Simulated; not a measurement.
Program: an electronic-structure code.

```
crystal:
  lattice:
    - [-3.0060830308, 3.0060830308, 5.5097821712]
    - [3.0060830308, -3.0060830308, 5.5097821712]
    - [3.0060830308, 3.0060830308, -5.5097821712]
  atoms:
    - { symbol: Sn, position: [0.0, 0.0, 0.0] }
basis:
  ecutwfc: 500
kpoints:
  mp_grid: { grid: [6, 6, 6] }
hamiltonian:
  xc: r2scan
scf:
  occupations: { method: gaussian, width: 0.1 }
  max_iter: 71
output:
  forces: true
  stress: true
  eigenvalues: true
```

Launched with:
```bash
dft run input.yaml --threads 1 --pin off --max-ram 2560MiB --backend cpu --events-out ev --progress --plain --runs-dir out
```

> How does the iteration go?

The run converged; it took 8 iterations. The residual falls at every step. From the first spectrum the program read the system as a metal and chose the LDOS preconditioner.

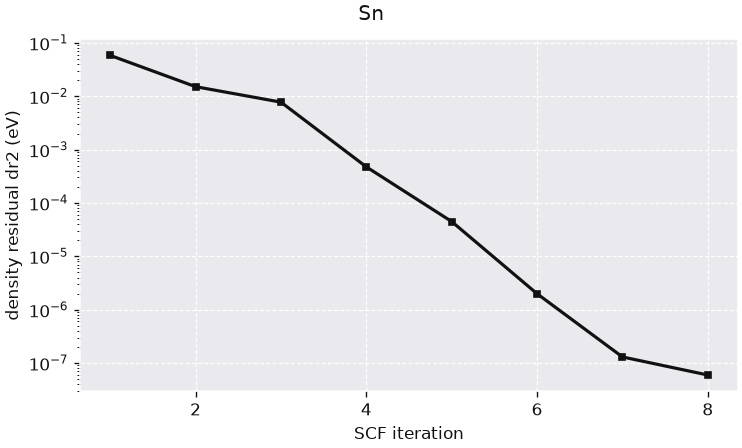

SCF iterations of a calculation: density residual dr2. The starting density is a sum of atomic densities corrected by a trained network.

Time and hardware: the r2SCAN single point behind this took 27 s (wall time) on one thread of Intel Xeon at 2.5 GHz (Skylake/Cascade Lake), with a peak memory of 1.1 GiB. The host was shared, so the time is rough. The program was a development build.
